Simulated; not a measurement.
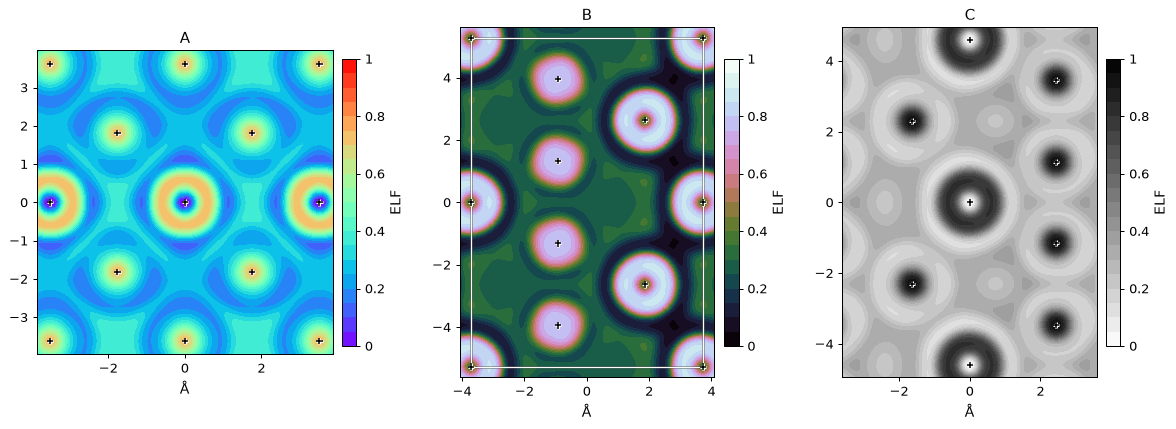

The electron localisation function of 3 systems, each on a plane through atoms (crosses mark nuclei in the plane).

Level of theory: DFT PBEsol, scalar-relativistic, plane waves, PAW.

System 1: ZrCu₅, the (101) plane of the conventional cell. Space group F-43m; changed on purpose from its base cell (volume × 0.88, shape and atoms relaxed); computed pressure about 28 GPa in this cell; computed without spin polarisation.

```cif
data_structure
_symmetry_space_group_name_H-M 'P 1'
_symmetry_Int_Tables_number 1
_cell_length_a 6.5049
_cell_length_b 6.5049
_cell_length_c 6.5049
_cell_angle_alpha 90.000
_cell_angle_beta 90.000
_cell_angle_gamma 90.000
_cell_volume 275.25
loop_
_atom_site_label
_atom_site_type_symbol
_atom_site_fract_x
_atom_site_fract_y
_atom_site_fract_z
_atom_site_occupancy
Zr1 Zr 0.50000 0.50000 0.00000 1
Zr2 Zr 0.00000 0.50000 0.50000 1
Zr3 Zr 0.00000 0.00000 0.00000 1
Zr4 Zr 0.50000 0.00000 0.50000 1
Cu1 Cu 0.75000 0.75000 0.25000 1
Cu2 Cu 0.25000 0.75000 0.75000 1
Cu3 Cu 0.25000 0.25000 0.25000 1
Cu4 Cu 0.75000 0.25000 0.75000 1
Cu5 Cu 0.12424 0.87576 0.37576 1
Cu6 Cu 0.62424 0.87576 0.87576 1
Cu7 Cu 0.62424 0.37576 0.37576 1
Cu8 Cu 0.12424 0.37576 0.87576 1
Cu9 Cu 0.12424 0.62424 0.12424 1
Cu10 Cu 0.62424 0.62424 0.62424 1
Cu11 Cu 0.62424 0.12424 0.12424 1
Cu12 Cu 0.12424 0.12424 0.62424 1
Cu13 Cu 0.37576 0.62424 0.37576 1
Cu14 Cu 0.87576 0.62424 0.87576 1
Cu15 Cu 0.87576 0.12424 0.37576 1
Cu16 Cu 0.37576 0.12424 0.87576 1
Cu17 Cu 0.37576 0.87576 0.12424 1
Cu18 Cu 0.87576 0.87576 0.62424 1
Cu19 Cu 0.87576 0.37576 0.12424 1
Cu20 Cu 0.37576 0.37576 0.62424 1
```

System 2: YRh₂, the (011) plane of the conventional cell. Space group Fd-3m; computed without spin polarisation.

System 3: TaNi₃, the (100) plane of the conventional cell. Space group I4/mmm; changed on purpose from its base cell (volume × 0.94, shape and atoms relaxed); computed pressure about 18 GPa in this cell; computed without spin polarisation.

**Which map belongs to which system?**

Panel A is system 3, TaNi₃: the plane holds Ta and Ni. Panel B is system 2, YRh₂: the plane holds Y and Rh. Rh–Rh (2.63 Å): the ELF is about 0.30 at the midpoint (no localised pair shows between them). Panel C is system 1, ZrCu₅: the plane holds Zr and Cu. Cu–Cu (2.31 Å): the ELF is about 0.25 at the midpoint: no shared electron pair shows on this line.

Wall times: PBEsol relaxation (6 atoms), 14 s on one thread of AMD EPYC 9R45 (Zen 5); PBEsol single point (6 atoms), 29 s on one thread of AMD EPYC 9R45 (Zen 5); PBEsol fixed-volume relaxation (4 atoms), 2.3 min on one thread of Arm Neoverse V1. Launch command: `dft run input.yaml --threads 1 --pin off --max-ram 2560MiB --backend cpu --events-out ev --progress --plain --runs-dir out`. The times give a sense of scale, and aren't a controlled comparison. The hosts were shared with other jobs. The program was a development build.
